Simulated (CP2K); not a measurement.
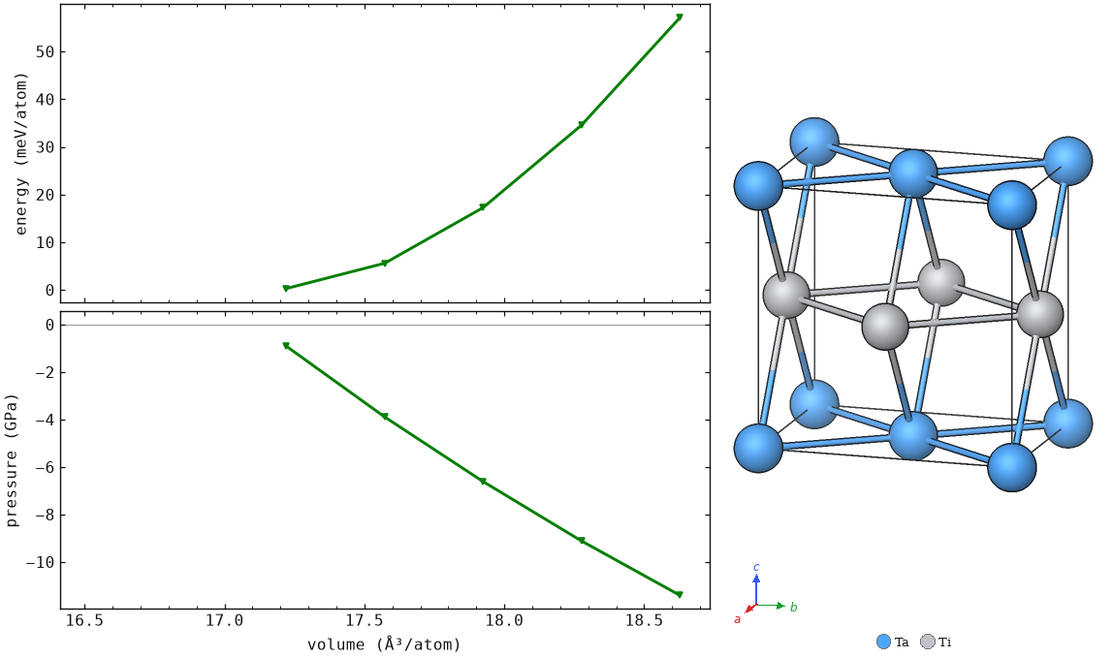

The plot gives the computed energy and pressure against volume for TaTi, space group Cmmm (No. 65). The conventional cell is drawn beside the plot.

Cell as given: a = 2.819 Å, b = 2.819 Å, c = 4.684 Å, α = 90.00°, β = 90.00°, γ = 109.20°; 2 atoms.

Computed with CP2K 2026.2: DFT in Gaussian orbitals with a plane-wave density, no spin polarisation; energies at scaled volumes of the given cell, shape and fractions fixed, counted from the fit's minimum, third-order Birch-Murnaghan fit. Level: PBEsol.

| setting | value |
| --- | --- |
| k mesh | 10×10×6 |
| occupations | Fermi–Dirac |
| smearing width | 0.05 eV |
| potentials | GTH PBE with UZH TZVP basis |
| density cutoff | 6123 eV |
| program settings | ngrids 5, basis sets Ta TZVP-MOLOPT-PBE-GTH-q13, basis sets Ti TZVP-MOLOPT-PBE-GTH-q12, cutoff ry 450 Ry, rel cutoff ry 60 Ry |

The points at volume 16.52 Å³/atom and 16.87 Å³/atom are left out of the plot. What values does the calculation give there?

```csv
volume (Å³/atom),energy (meV/atom),pressure (GPa)
16.52,10.78,5.89
16.87,1.82,2.34
```

Caveats: shape and atomic fractions are frozen while scaling, which makes layered, chain and framework solids too stiff.

The PBEsol equation of state behind this (2 atoms in its input) needed 18 min on one thread of Intel Xeon Platinum 8488C (Sapphire Rapids). The host was shared with other jobs, which can slow a run.
